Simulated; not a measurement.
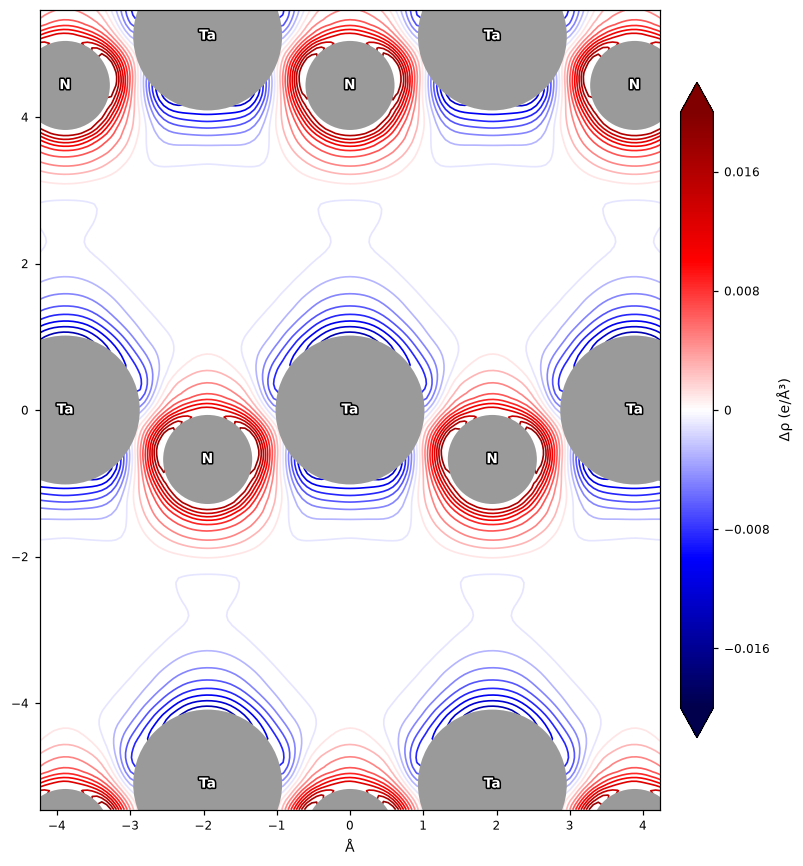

Ta3N5: difference of two self-consistent densities at the same geometry, ρ(r2SCAN) − ρ(PBE), on the (001) plane of the conventional cell. Grey discs cover the cores, where the PAW densities can't be compared. Cores are masked to 1.0 Å (Ta) and 0.6 Å (N).

Space group Cmcm. Spin-orbit coupling, left out here, splits and shifts the levels of such heavy elements, by tenths of an eV up to several eV.

Both runs: unnamed code, scalar-relativistic, plane waves and PAW, same cutoff, k-points and PAW files (made with PBE).

> What differs between the two levels of theory?

Against PBE, and outside the masked cores, the largest gain lies at the edge of the masked core of N, and the largest loss lies at the edge of the masked core of Ta.
- Bader charges are Ta +2.59 and N −1.61 to −1.49 e with PBE and Ta +2.70 and N −1.68 to −1.55 e with r2SCAN.
- At this volume the pressure is 5 GPa with PBE and 1 GPa with r2SCAN.
- The gap on the mesh is 1.22 eV with PBE and 1.55 eV with r2SCAN.

Run times: 2.3 min (r2SCAN) and 2.1 min (base cell), on 4 threads of Arm Neoverse N1 (shared host).
